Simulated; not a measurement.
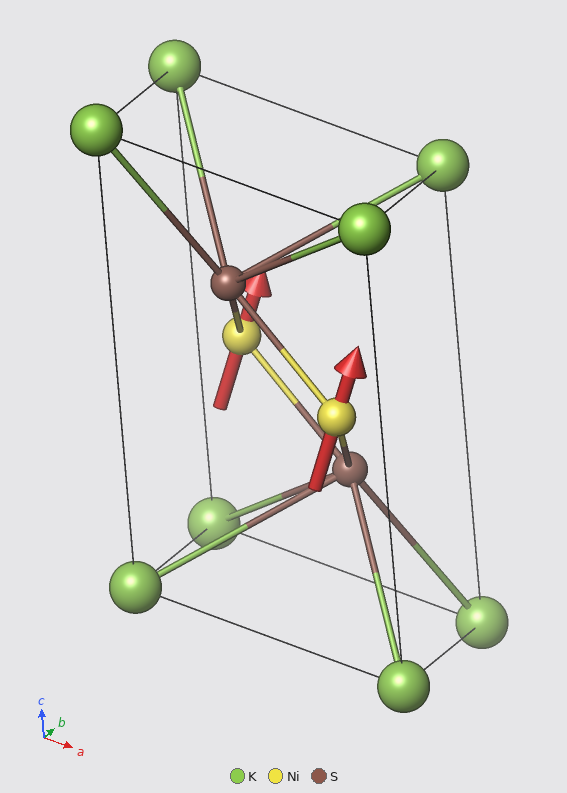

Shown here is a ball-and-stick view of the crystal, taken slightly off an axis. Thin lines show the cell (the run's own, in a reduced setting), with boundary atoms drawn in all their periodic places. Arrows are the site magnetic moments above 0.25 μB (those induced on non-metal atoms are left out); longer means larger, in their computed directions (spin part only); red points roughly along the largest moment (counted as +), blue roughly against it and purple across it.

This is the state reached for KNi₂S₂. Electronic-structure method: DFT PBE, spin-orbit coupling, plane waves, PAW. Parameters: an energy cutoff of 420 eV, k-points about 0.23 Å⁻¹ apart, Gaussian smearing of 0.05 eV, spinor wavefunctions.

Read the magnetic state from the picture.

Answer. Ferromagnetic (within this cell). Site moments: 2 Ni +0.4 μB. The net spin moment of the whole cell is 1.1 μB, including what lies between the atoms and on sites without an arrow.

The initial geometry was a structure as deposited in the Crystallography Open Database. Earlier steps of the study, as a rule a relaxation of our own, may have changed the cell and positions, so they can lie some per cent off the listed ones. The program was used for an electronic-structure calculation on it.

Time and hardware: the run behind this (5 atoms in its input, 3 SCF iterations) needed 6.7 min of wall time on 4 threads of Arm Neoverse V2, with a peak memory of 3 GiB. The command was `dft run input.yaml --threads 4 --pin off --max-ram 7168MiB --backend cpu --events-out ev --progress --plain --runs-dir out`. The host was shared, so the time is rough. The program was a development build.
